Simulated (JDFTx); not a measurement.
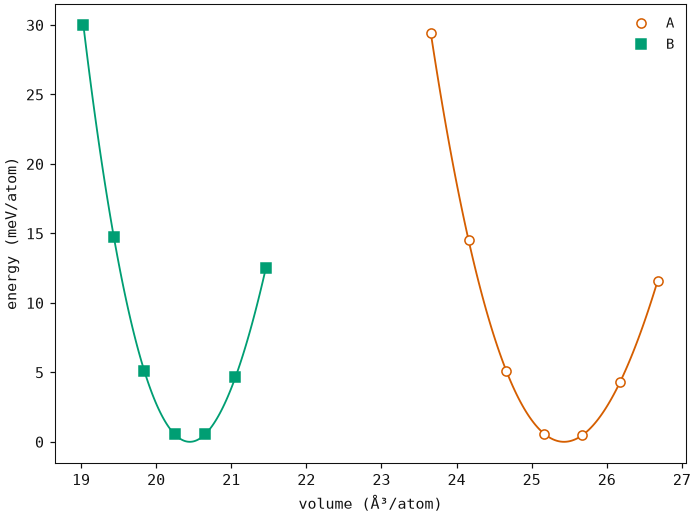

The figure compares two calculations of the energy against volume, each curve from its own zero. The first is for AlP, space group F-43m (No. 216).

The cell holds 2 atoms.

Computed with JDFTx 1.7.0 (patched build): plane-wave DFT, no spin polarisation; energies at scaled volumes of the given cell, shape and fractions fixed, counted from the fit's minimum, third-order Birch-Murnaghan fit. Level: PBEsol.

k mesh 8×8×8; occupations Fermi–Dirac; smearing width 0.05 eV; potentials PseudoDojo SR PBEsol 0.4.1 standard; wave cutoff 598.6 eV; density cutoff 4789 eV.

In the second, Al is replaced by In on all its sites, which gives InP in the same structure. The second calculation uses wave cutoff 952.399 eV.

**Which of A and B is the second calculation, and what did the change do?**

A. The equilibrium volume rises from 20.45 to 25.43 Å³/atom (+24 %) and the bulk modulus falls from 86.7 to 66.5 GPa (−23 %).

V0 and the bulk modulus come from third-order Birch–Murnaghan fits.
